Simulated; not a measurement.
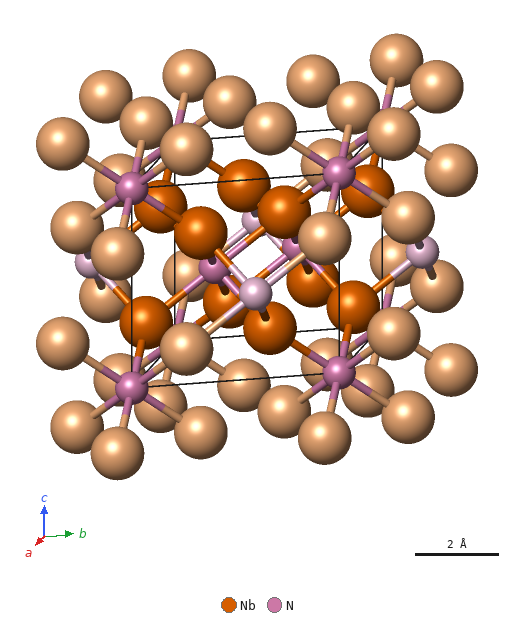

Fig. 1: The starting structure (ball-and-stick view of the cell of the calculation, seen slightly off an axis; neighbours outside the cell are drawn fainter). An atom can appear more than once, as a periodic image. Near neighbours in the periodic cell (some may lie outside the picture): Nb has 3 N at 2.14 to 2.15 Å; N has 6 Nb at 2.14 to 2.15 Å.

**Run report: Nb$_{2}$N, geometry relaxation (part 1 of 2)**

The run: geometry relaxation of Nb$_{2}$N (P-31m, 9 atoms in the cell). Method and program: DFT PBEsol, scalar-relativistic, plane waves, PAW, no spin polarisation.

The structure derives from a Materials Project entry.

## The input
```yaml
crystal:
  lattice:
    - [5.273530126, 0.0, 0.0]
    - [-2.636765063, 4.5670110567, 0.0]
    - [0.0, 0.0, 4.9331052549]
  atoms:
    - { symbol: Nb, position: [0.0, 0.3332049828, 0.7510675853] }
    - { symbol: Nb, position: [0.3332049828, 0.0, 0.7510675853] }
    - { symbol: Nb, position: [0.6667950172, 0.6667950172, 0.7510675853] }
    - { symbol: Nb, position: [0.0, 0.6667950172, 0.2489324147] }
    - { symbol: Nb, position: [0.6667950172, 0.0, 0.2489324147] }
    - { symbol: Nb, position: [0.3332049828, 0.3332049828, 0.2489324147] }
    - { symbol: "N", position: [0.6666666667, 0.3333333333, 0.5] }
    - { symbol: "N", position: [0.3333333333, 0.6666666667, 0.5] }
    - { symbol: "N", position: [0.0, 0.0, 0.0] }
basis:
  ecutwfc: 420
kpoints:
  mp_grid: { grid: [12, 12, 8] }
hamiltonian:
  xc: pbesol
scf:
  occupations: { method: gaussian, width: 0.1 }
output:
  forces: true
  stress: true
  eigenvalues: true
relax:
  adjacent_minimum: "off"
  f_tol: 0.005
  max_steps: 80
  cell: { stress_tol: 0.05 }
```

Command:
```bash
dft run input.yaml --threads 4 --pin off --max-ram 9216MiB --backend cpu --events-out ev --progress --plain --runs-dir out
```

## Output
```
Engine: dft, x86_64-unknown-linux-gnu
Pseudopotentials: kind: paw
Pseudopotential: Nb, paw, valence charge 13, recommended cutoff 420 eV (normal), Nb.paw
Pseudopotential: N, paw, valence charge 5, recommended cutoff 420 eV (normal), N.paw
Functional definition: PBEsol
  exchange = pbesol_x
  correlation = pbesol_c
Crystal: 9 atoms, lattice volume = 118.810 Å³
Basis set: ecut = 420 eV, 2327 PW (Γ), exchange–correlation on 72×72×72 points (8 copies of the dense FFT grid, shifted against one another)
Bands: 56, of which v1, the nominal top of the filled ones, is band 47 counted from 1 (46 counted from 0)
Symmetry: 12 space group operations
Space group: P-31m (ITA 162), of the structure as read, at distance tolerance 4.9e-5 Å
k-points: 131 of 1152
Non-local potential: Nb, projectors of the file, l = 0: 3, l = 1: 2, l = 2: 2, l = 3: 1
Non-local potential: N, projectors of the file, l = 0: 2, l = 1: 2, l = 2: 1
PAW form: soft (Blöchl's): semilocal exchange-correlation on the pseudo side does not see the compensation charge
PAW frozen core: Nb, regenerated for the run's functional, and the local potential with it (the file was generated under x = pbe(κ = 0.804, μ = 0.2195149727645171), c = pbe(β = 0.06672455060314922))
PAW frozen core: N, regenerated for the run's functional, and the local potential with it (the file was generated under x = pbe(κ = 0.804, μ = 0.2195149727645171), c = pbe(β = 0.06672455060314922))
PAW one-centre angular grid: Nb, 590 points (default); XC on 64 Gauss nodes
PAW one-centre angular grid: N, 110 points (default); XC on 64 Gauss nodes
Initial density: superposition of atomic densities (neutral atoms: chi_scale 0, normalization atom), corrected by the library's trained network
Initial wavefunctions: pseudopotential atomic-orbital guess
Functional: x = pbesol(κ = 0.804, μ = 0.12345679012345678), c = pbesol(β = 0.046)
SCF iter   1: F=—  HF=-28117.787394 eV  |F-HF|=—  |Δ(HF+E_count)|=         —  Δρ=9.08e-3  dr2=7.53e-2  ethr=1.77e-3  ⟨swp⟩=5.2  Hψ=27712  notcnv=0
preconditioner: auto → Kerker (q_TF=auto, 2.619 Å⁻¹)  [metal: Δε(μ)=0.003 eV  Ē_g=7.140 eV  σ=0.100 eV  W_gap=0.02  n_scr=28 (ndim 8)  ℏωp=22.9 eV  f_vac=0.000  D(μ)=3.35/eV (n_scr^D=20)]
SCF iter   2: F=—  HF=-28117.772878 eV  |F-HF|=—  |Δ(HF+E_count)|=   1.45e-2  Δρ=4.21e-3  dr2=1.69e-2  ethr=8.10e-5  ⟨swp⟩=2.0  Hψ=9982  notcnv=0
SCF iter   3: F=—  HF=-28117.769732 eV  |F-HF|=—  |Δ(HF+E_count)|=   3.15e-3  Δρ=1.04e-3  dr2=2.01e-3  ethr=1.82e-5  ⟨swp⟩=2.0  Hψ=9380  notcnv=0
SCF iter   4: F=—  HF=-28117.769278 eV  |F-HF|=—  |Δ(HF+E_count)|=   4.54e-4  Δρ=1.95e-4  dr2=7.42e-5  ethr=2.16e-6  ⟨swp⟩=2.0  Hψ=9526  notcnv=0
SCF iter   5: F=—  HF=-28117.769264 eV  |F-HF|=—  |Δ(HF+E_count)|=   1.35e-5  Δρ=4.37e-5  dr2=3.41e-6  ethr=7.98e-8  ⟨swp⟩=2.0  Hψ=9564  notcnv=0
SCF iter   6: F=—  HF=-28117.769264 eV  |F-HF|=—  |Δ(HF+E_count)|=   5.79e-7  Δρ=1.45e-5  dr2=1.77e-7  ethr=3.67e-9  ⟨swp⟩=2.0  Hψ=9964  notcnv=0
SCF iter   7: F=-28117.769264 eV  HF=-28117.769264 eV  |F-HF|=7.28e-9  |Δ(HF+E_count)|=   3.58e-8  Δρ=3.09e-6  dr2=1.29e-8  ethr=1.08e-10  ⟨swp⟩=9.6  Hψ=27457  notcnv=0
SCF 1 converged in 7 iterations: F = -28117.769264 eV  dr2 = 1.29e-8
  greatest PAW one-centre occupation: 0.998 electrons in one spin orbital (limit 2), on the Nb atom at site 4 (counted from 0), in its partial waves of l = 0
relax step   1: F+E_penalty+E_count = -28117.76926368 eV  Δ(F+E_penalty+E_count) = +0.000e0 eV  max|allowed force component| = 3.799e-2 eV/Å  Δτ_max = 0.0000 Å  P = -0.078 GPa  Ω = 118.810 Å³  (7 SCF iters, dr2 threshold 1.00e-7 eV, accepted)
Crystal: 9 atoms, lattice volume = 118.728 Å³
Initial density: handed on by an earlier stage of this run
Initial wavefunctions: those handed on with the density
iter 1 solved again at ethr=1.45e-6 eV; its pass at ethr=3.10e-3 eV (dr2=1.35e-3 eV) is discarded
SCF iter   1: F=—  HF=-28117.769336 eV  |F-HF|=—  |Δ(HF+E_count)|=         —  Δρ=1.04e-3  dr2=1.33e-3  ethr=1.45e-6  ⟨swp⟩=2.0  Hψ=40506  notcnv=0
preconditioner: auto → Kerker (q_TF=auto, 2.619 Å⁻¹)  [metal: Δε(μ)=0.006 eV  Ē_g=7.156 eV  σ=0.100 eV  W_gap=0.03  n_scr=28 (ndim 8)  ℏωp=22.9 eV  f_vac=0.000  D(μ)=3.39/eV (n_scr^D=20)]
SCF iter   2: F=—  HF=-28117.769111 eV  |F-HF|=—  |Δ(HF+E_count)|=   2.24e-4  Δρ=5.99e-4  dr2=5.16e-4  ethr=1.43e-6  ⟨swp⟩=1.0  Hψ=7336  notcnv=0
SCF iter   3: F=—  HF=-28117.768975 eV  |F-HF|=—  |Δ(HF+E_count)|=   1.36e-4  Δρ=1.00e-4  dr2=1.93e-5  ethr=5.54e-7  ⟨swp⟩=2.0  Hψ=8715  notcnv=0
SCF iter   4: F=—  HF=-28117.768972 eV  |F-HF|=—  |Δ(HF+E_count)|=   3.73e-6  Δρ=3.47e-5  dr2=1.20e-6  ethr=2.07e-8  ⟨swp⟩=2.0  Hψ=9900  notcnv=0
iter 5 did not close the SCF: its close was put off for the readings that it lacked (scf_convergence_deferred on its scf_iter line)
SCF iter   5: F=-28117.768971 eV  HF=-28117.768971 eV  |F-HF|=4.02e-8  |Δ(HF+E_count)|=   2.37e-7  Δρ=6.27e-6  dr2=6.27e-8  ethr=1.29e-9  ⟨swp⟩=2.0  Hψ=9356  notcnv=0
SCF iter   6: F=-28117.768971 eV  HF=-28117.768971 eV  |F-HF|=5.11e-9  |Δ(HF+E_count)|=   1.18e-8  Δρ=2.54e-6  dr2=7.83e-9  ethr=6.74e-11  ⟨swp⟩=3.0  Hψ=21927  notcnv=0
SCF 2 converged in 6 iterations: F = -28117.768971 eV  dr2 = 7.83e-9
relax step   2: F+E_penalty+E_count = -28117.76897146 eV  Δ(F+E_penalty+E_count) = +2.922e-4 eV  max|allowed force component| = 1.264e-2 eV/Å  Δτ_max = 0.0032 Å  P = +0.049 GPa  Ω = 118.728 Å³  energy of the carried Pulay correction = +1.241e-4 eV  (6 SCF iters, dr2 threshold 5.82e-7 eV, rejected (line search))
Crystal: 9 atoms, lattice volume = 118.760 Å³
iter 1 solved again at ethr=2.70e-7 eV; its pass at ethr=3.10e-3 eV (dr2=2.51e-4 eV) is discarded
SCF iter   1: F=—  HF=-28117.770418 eV  |F-HF|=—  |Δ(HF+E_count)|=         —  Δρ=5.28e-4  dr2=3.11e-4  ethr=2.70e-7  ⟨swp⟩=3.0  Hψ=35844  notcnv=0
preconditioner: auto → Kerker (q_TF=auto, 2.619 Å⁻¹)  [metal: Δε(μ)=0.003 eV  Ē_g=7.156 eV  σ=0.100 eV  W_gap=0.01  n_scr=28 (ndim 8)  ℏωp=22.9 eV  f_vac=0.000  D(μ)=3.39/eV (n_scr^D=20)]
SCF iter   2: F=—  HF=-28117.770360 eV  |F-HF|=—  |Δ(HF+E_count)|=   5.79e-5  Δρ=3.03e-4  dr2=1.14e-4  ethr=2.70e-7  ⟨swp⟩=1.0  Hψ=7336  notcnv=0
SCF iter   3: F=—  HF=-28117.770326 eV  |F-HF|=—  |Δ(HF+E_count)|=   3.41e-5  Δρ=6.88e-5  dr2=7.47e-6  ethr=1.23e-7  ⟨swp⟩=2.0  Hψ=8706  notcnv=0
SCF iter   4: F=—  HF=-28117.770332 eV  |F-HF|=—  |Δ(HF+E_count)|=   6.34e-6  Δρ=2.10e-5  dr2=5.60e-7  ethr=8.03e-9  ⟨swp⟩=2.0  Hψ=10269  notcnv=0
SCF iter   5: F=—  HF=-28117.770332 eV  |F-HF|=—  |Δ(HF+E_count)|=   1.18e-7  Δρ=5.24e-6  dr2=2.48e-8  ethr=6.02e-10  ⟨swp⟩=2.0  Hψ=9709  notcnv=0
SCF iter   6: F=—  HF=-28117.770332 eV  |F-HF|=—  |Δ(HF+E_count)|=   6.26e-9  Δρ=1.20e-6  dr2=2.07e-9  ethr=2.67e-11  ⟨swp⟩=2.0  Hψ=10524  notcnv=0
SCF iter   7: F=—  HF=-28117.770332 eV  |F-HF|=—  |Δ(HF+E_count)|=  4.51e-10  Δρ=4.38e-7  dr2=2.87e-10  ethr=2.23e-12  ⟨swp⟩=2.0  Hψ=10227  notcnv=0
SCF iter   8: F=-28117.770332 eV  HF=-28117.770332 eV  |F-HF|=1.46e-11  |Δ(HF+E_count)|=  6.55e-11  Δρ=9.30e-8  dr2=1.13e-11  ethr=1.00e-12  ⟨swp⟩=4.1  Hψ=23270  notcnv=0
the search or the solves at the SCF's close seem to have found levels that the self-consistency loop had missed (the run counts 1). By its estimate they hold under 1e-12 electrons; where the run keeps them, the occupations were computed again with them
SCF 3 converged in 8 iterations: F = -28117.770332 eV  dr2 = 1.13e-11
  greatest PAW one-centre occupation: 0.998 electrons in one spin orbital (limit 2), on the Nb atom at site 5 (counted from 0), in its partial waves of l = 0
relax step   3: F+E_penalty+E_count = -28117.77033235 eV  Δ(F+E_penalty+E_count) = -1.069e-3 eV  max|allowed force component| = 2.694e-3 eV/Å  Δτ_max = 0.0021 Å  P = +0.004 GPa  Ω = 118.760 Å³  energy of the carried Pulay correction = +7.532e-5 eV  (8 SCF iters, accepted)
Initial wavefunctions: pseudopotential atomic-orbital guess (no wavefunctions were taken with the density)
iter 1 solved again at ethr=3.47e-8 eV; its pass at ethr=3.10e-3 eV (dr2=3.22e-5 eV) is discarded
SCF iter   1: F=—  HF=-28117.770249 eV  |F-HF|=—  |Δ(HF+E_count)|=         —  Δρ=1.18e-5  dr2=1.64e-8  ethr=3.47e-8  ⟨swp⟩=3.7  Hψ=49406  notcnv=0
preconditioner: auto → Kerker (q_TF=auto, 2.619 Å⁻¹)  [metal: Δε(μ)=0.003 eV  Ē_g=7.157 eV  σ=0.100 eV  W_gap=0.02  n_scr=28 (ndim 8)  ℏωp=22.9 eV  f_vac=0.000  D(μ)=3.39/eV (n_scr^D=20)]
SCF iter   2: F=—  HF=-28117.770255 eV  |F-HF|=—  |Δ(HF+E_count)|=   5.78e-6  Δρ=6.10e-6  dr2=4.18e-9  ethr=1.76e-11  ⟨swp⟩=2.3  Hψ=13512  notcnv=0
SCF iter   3: F=—  HF=-28117.770255 eV  |F-HF|=—  |Δ(HF+E_count)|=   1.17e-8  Δρ=6.10e-7  dr2=1.29e-10  ethr=4.50e-12  ⟨swp⟩=2.0  Hψ=8930  notcnv=0
iter 4 did not close the SCF: its close was put off for the readings that it lacked (scf_convergence_deferred on its scf_iter line)
SCF iter   4: F=-28117.770255 eV  HF=-28117.770255 eV  |F-HF|=3.64e-12  |Δ(HF+E_count)|=  8.00e-11  Δρ=1.23e-7  dr2=5.96e-12  ethr=1.00e-12  ⟨swp⟩=1.0  Hψ=7336  notcnv=0
iter 5 did not close the SCF: its close was put off for the readings that it lacked (scf_convergence_deferred on its scf_iter line)
SCF iter   5: F=-28117.770255 eV  HF=-28117.770255 eV  |F-HF|=3.64e-12  |Δ(HF+E_count)|=  3.64e-12  Δρ=2.02e-8  dr2=4.11e-13  ethr=1.00e-12  ⟨swp⟩=1.0  Hψ=7336  notcnv=0
iter 6 did not close the SCF: its close was put off for the readings that it lacked (scf_convergence_deferred on its scf_iter line)
SCF iter   6: F=-28117.770255 eV  HF=-28117.770255 eV  |F-HF|=7.28e-12  |Δ(HF+E_count)|=  7.28e-12  Δρ=1.11e-8  dr2=9.87e-14  ethr=1.00e-12  ⟨swp⟩=1.0  Hψ=7336  notcnv=0
iter 7 did not close the SCF: its close was put off for the readings that it lacked (scf_convergence_deferred on its scf_iter line)
SCF iter   7: F=-28117.770255 eV  HF=-28117.770255 eV  |F-HF|=0.00e0  |Δ(HF+E_count)|=  1.46e-11  Δρ=4.20e-9  dr2=1.28e-14  ethr=1.00e-12  ⟨swp⟩=1.0  Hψ=7336  notcnv=0
SCF iter   8: F=-28117.770255 eV  HF=-28117.770255 eV  |F-HF|=7.28e-12  |Δ(HF+E_count)|=  7.28e-12  Δρ=1.64e-9  dr2=1.54e-15  ethr=1.00e-12  ⟨swp⟩=1.5  Hψ=16056  notcnv=0
SCF 4 converged in 8 iterations: F = -28117.770255 eV  dr2 = 1.54e-15
relax step   4: F+E_penalty+E_count = -28117.77025479 eV  Δ(F+E_penalty+E_count) = +7.756e-5 eV  max|allowed force component| = 2.704e-3 eV/Å  Δτ_max = 0.0000 Å  P = +0.003 GPa  Ω = 118.760 Å³  stress off target by 7.37e-3 GPa  SCF on the basis re-selected at this cell (its energy is not comparable with the rows above)  (8 SCF iters)
```

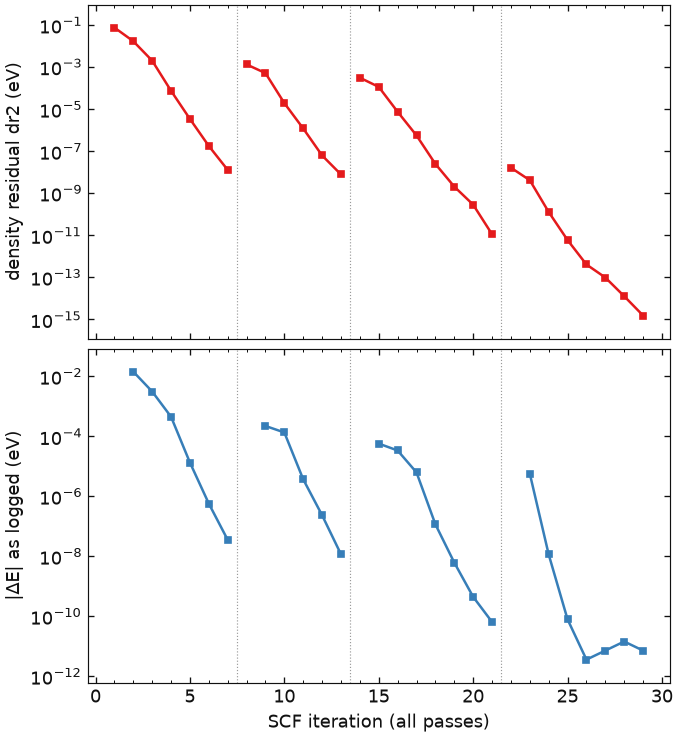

Fig. 2: Convergence of the self-consistent field: density residual dr2 and size of the energy change against the SCF iteration. The dotted lines part the SCF passes of the relaxation: geometry steps, rejected trials and re-solves on a re-selected basis. The passes take 7, 6, 8 and 8 iterations.

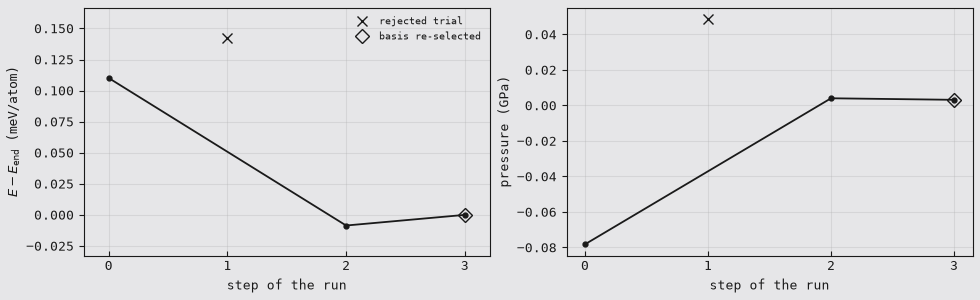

Fig. 3: Progress of the relaxation, step by step (the first geometry is step 0 here and step 1 in the log). The atoms keep their places relative to the cell (all moves are under 0.005 Å). The space group stays P-31m (No. 162). Over 2 geometry steps the energy falls by 0.1 meV per atom. The largest force component goes from 0.038 to 0.0027 eV/Å. Pressure: −0.08 GPa at the start and 0.00 GPa at the end. The line search rejected the trial step at point 1 (counted from 0) and went back. A last SCF at the same geometry on a re-selected plane-wave basis shifts the energy by +0.0 meV per atom.
